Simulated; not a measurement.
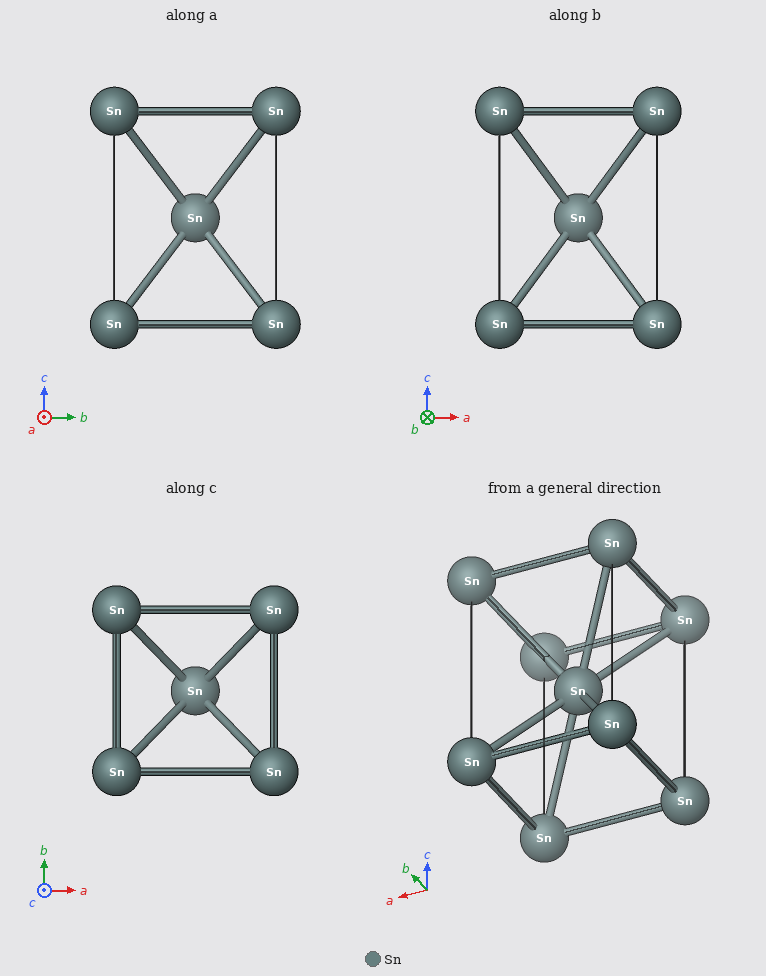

Ball-and-stick representation of a periodic structure, projected along the a axis, along the b axis, along the c axis and from a general direction. Lines trace the edges of the conventional unit cell.

Edges and angles: a = 3.73 Å, b = 3.84 Å, c = 5.05 Å, α = 90.00°, β = 90.00°, γ = 90.00°.

A stick is drawn for Sn–Sn up to 4.23 Å (cut-off distances).

### How many atoms are there in one cell?

2 (tin), counting shared atoms by their share.

### To which lattice type does it belong?

Body-centred orthorhombic.

### Name the space group.

Immm (No. 71), with Sn on 2a.

### What is the topology of the bonding, in broad terms?

The bonds build a three-dimensional framework.

The model was built from a structure listed in the Materials Project. The cell was then strained or its atoms displaced on purpose. It was the input of a calculation with the program.

At this level of theory the cell isn't at rest (stretched, at -7 GPa), so its distances can differ from those at equilibrium, the more so the softer the solid.

Timing: the r2SCAN single point behind this needed 21 s (wall time) on one thread of Intel Xeon Platinum 8375C (Ice Lake), with a peak memory of 0.65 GiB. The host was shared, so the time is rough. The program was a development build.
